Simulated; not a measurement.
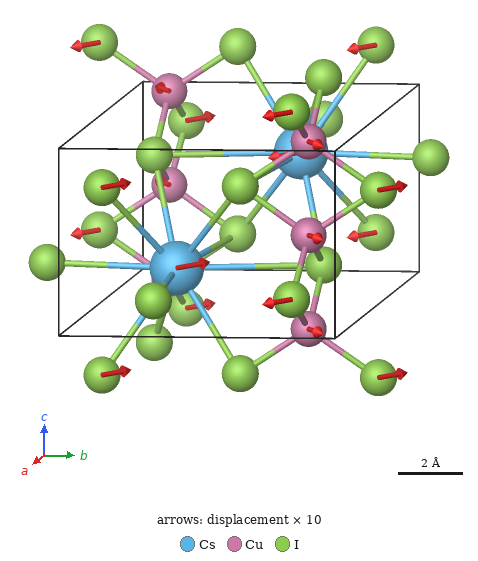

A relaxation of a crystal of CsCu₂I₃ (built on the database structure type). The starting structure is drawn; red arrows show the displacements (the part carried along by the change of the cell is left out), magnified 10 times.

The picture is a ball-and-stick view of the cell of the calculation, seen slightly off an axis.

Computed with an electronic-structure code, DFT, PBEsol, plane waves, PAW.

Input file:
```yaml
crystal:
  lattice:
    - [5.248746, -6.916714, 0.0]
    - [5.248746, 6.916714, 0.0]
    - [0.0, 0.0, 6.083589]
  atoms:
    - { symbol: Cs, position: [0.672243, 0.327757, 0.25] }
    - { symbol: Cs, position: [0.327757, 0.672243, 0.75] }
    - { symbol: Cu, position: [0.137506, 0.137506, 0.5] }
    - { symbol: Cu, position: [0.862494, 0.862494, 0.0] }
    - { symbol: Cu, position: [0.862494, 0.862494, 0.5] }
    - { symbol: Cu, position: [0.137506, 0.137506, 0.0] }
    - { symbol: I, position: [0.120497, 0.879503, 0.25] }
    - { symbol: I, position: [0.879503, 0.120497, 0.75] }
    - { symbol: I, position: [0.839177, 0.608087, 0.75] }
    - { symbol: I, position: [0.160823, 0.391913, 0.25] }
    - { symbol: I, position: [0.608087, 0.839177, 0.25] }
    - { symbol: I, position: [0.391913, 0.160823, 0.75] }
kpoints:
  mp_grid: { grid: [4, 4, 4] }
hamiltonian:
  xc: pbesol
scf:
  occupations: { method: fermi_dirac, width: 0.03 }
relax:
  f_tol: 0.01
  cell: {}
  max_steps: 120
output:
  write_density: true
  write_potential: true
  elf: true
  volumetric_format: npy
```

Command:
```bash
dft run input.yaml --threads 4 --pin off --max-ram 4608MiB --backend cpu --events-out ev --progress --plain --runs-dir out
```

Describe the change and its energy.

Answer. The largest moves relative to the cell, 0.13 Å, are those of Cs1 and Cs2. Cs1 goes along [−1 1 0]. By element the largest moves are Cs 0.13 Å, I 0.11 Å, Cu 0.08 Å. Cell: a = b 8.683 → 8.246 Å (−5.0 %), c 6.084 → 6.089 Å (+0.1 %), γ 105.6° → 104.9°. Volume −9.4 %. Near-neighbour distances that change, for instance: Cs1–I10 4.622 → 4.268 Å, Cu3–Cu5 2.887 → 2.606 Å, Cs1–I10 (another image) 4.127 → 4.024 Å, Cs1–I8 4.180 → 4.086 Å. Among the angles between lasting bonds that change: I7–Cu6–I8 114.8° → 120.4°, Cu3–I7–Cu5 65.2° → 59.6°, Cs1–I12–Cs1 101.7° → 105.3°. The space group stays Cmcm (No. 63). The energy falls by 18.1 meV per atom in 9 accepted moves (10 points after the start). Largest force component: 0.36 eV/Å at the start, 0.0015 eV/Å at the end. Pressure: −1.70 GPa at the start and 0.01 GPa at the end. At 1 point the geometry stayed and the basis and grid were re-selected for the new cell (energy shift of 0.7 meV per atom at most each time).

The PBEsol relaxation behind this (12 atoms in its input) took 2 min (wall time) on 4 threads of Intel Xeon 6975P-C (Granite Rapids), with a peak memory of 1.9 GiB. The host was shared, and the program was a development build.
